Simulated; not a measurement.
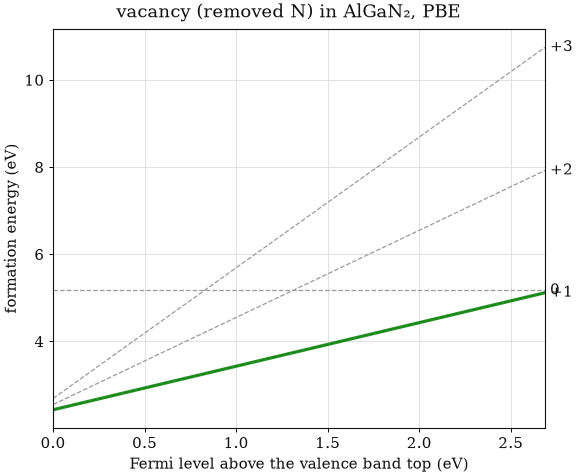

Caption: Formation energy of each charge state against the Fermi level for vacancy (removed N) in AlGaN₂. The thick line follows the lowest charge state; the axis spans the host's computed gap.

Of the charges run, +1 is the lowest at every Fermi level in the gap, so no transition level between them lies inside it. Of the charges run, the lowest is +1 at the valence band top, +1 at mid-gap and +1 at the conduction band bottom, 2.69 eV higher. With the Fermi level at mid-gap the formation energy is 3.8 eV against the elements' standard states.

Computed with an electronic-structure code: charge states of a point defect in a periodic supercell, each relaxed, energies over the elements' standard states with the Fermi level at the host's valence band top, point-charge and potential alignment terms added, no band filling term, levels over that top; plane waves with PAW datasets; energies extrapolated to zero smearing. Level: PBE, allowed.

```tsv
setting	value
host atoms in supercell	36
wave cutoff	420 eV
k mesh	2×2×2
occupations	Gaussian
smearing width	0.01 eV
k shift	(0.5, 0.5, 0.5) (mesh steps)
start displacement	0 Å
defect kind	vacancy
removed element	N
defect place	(0.6667, 0.3333, 0.1117) (fraction of the host cell vector)
host gap	2.687 eV
static dielectric xx yy zz	(9.31, 9.31, 10.51)
```

Cell as given: a = 3.172 Å, b = 3.172 Å, c = 5.143 Å, α = 90.00°, β = 90.00°, γ = 120.00°; 4 atoms.

Note: a crossing between the sampled k points may be missed; charged cell in a neutralising background; coarse k mesh; potential alignment in doubt; small supercell; symmetry that the supercell leaves at the site kept.

Wall-clock times: PBE single point (36 atoms), 8.2 s on 4 threads of Arm Neoverse V1; PBE relaxation (4 runs, 35 atoms), 34 to 82 s each on 4 threads of Arm Neoverse V2. Launch command: `dft run input.yaml --threads 4 --pin off --max-ram 6144MiB --backend cpu --events-out ev --progress --plain --runs-dir out`. Each time covers all that its run computed. The machines were shared, so the times are rough. The program was a development build.
